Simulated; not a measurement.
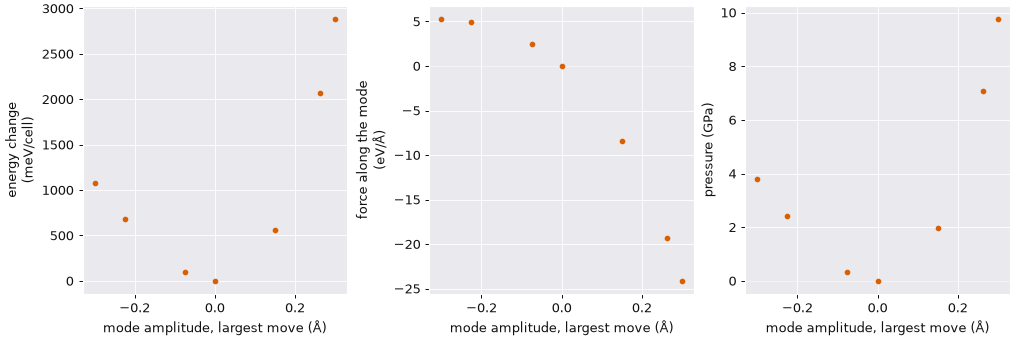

The figure shows the energy change, force along the mode and pressure against mode amplitude for In₃GaN₄, space group P3m1 (No. 156).

Structure:
```xyz
8
Lattice="3.4467 0.0000 0.0000 -1.7234 2.9850 0.0000 0.0000 0.0000 11.2348" Properties=species:S:1:pos:R:3 pbc="T T T"
In    0.0000    0.0000    8.4187
In    0.0000    1.9900    0.0972
In    0.0000    1.9900    5.5031
Ga    0.0000    0.0000    2.7736
N     0.0000    0.0000    0.8437
N     0.0000    0.0000    6.2670
N     0.0000    1.9900    3.3266
N     0.0000    1.9900    9.1799
```

Displacement pattern for amplitude 1 (x, y, z for each atom, in the order of the cell):
| atom | x | y | z |
| --- | --- | --- | --- |
| In1 | 0.00 | 0.00 | −0.11 |
| In2 | 0.00 | 0.00 | −0.08 |
| In3 | 0.00 | 0.00 | −0.11 |
| Ga4 | 0.00 | 0.00 | −0.19 |
| N5 | 0.00 | 0.00 | 0.56 |
| N6 | 0.00 | 0.00 | 0.89 |
| N7 | 0.00 | 0.00 | 1.00 |
| N8 | 0.00 | 0.00 | 0.94 |

Computed with an electronic-structure code: a normal mode of the cell frozen into a crystal at growing amplitude, by plane-wave density functional theory with PAW datasets, free energies less that of the undisturbed cell, pressure positive in compression; scalar-relativistic. Level: PBEsol, no spin polarisation.

| setting | value |
| --- | --- |
| wave cutoff | 420 eV |
| k mesh | 12×12×4 |
| occupations | Gaussian |
| smearing width | 0.15 eV |
| k shift | (0, 0, 0) (mesh steps) |
| start | relaxed |

The points at mode amplitude −0.1500 Å, 0.0750 Å and 0.2250 Å are left out of the plot. What values does the calculation give there?

```
mode amplitude, largest move (Å)  energy change (meV/cell)  force along the mode (eV/Å)  pressure (GPa)
                         -0.1500                     345.9                          4.0           1.223
                          0.0750                     124.4                         -3.5           0.434
                          0.2250                    1431.8                        -15.1           4.921
```

Cost: 10 of the runs behind this (PBEsol single point; inputs of 8 atoms) took 16 to 24 s of wall time each (median 18 s), on 2 threads of Arm Neoverse V1. Launch command: `dft run input.yaml --threads 2 --pin off --max-ram 5120MiB --backend cpu --events-out ev --progress --plain --runs-dir out`. The hosts were shared with other jobs. The program was a development build.
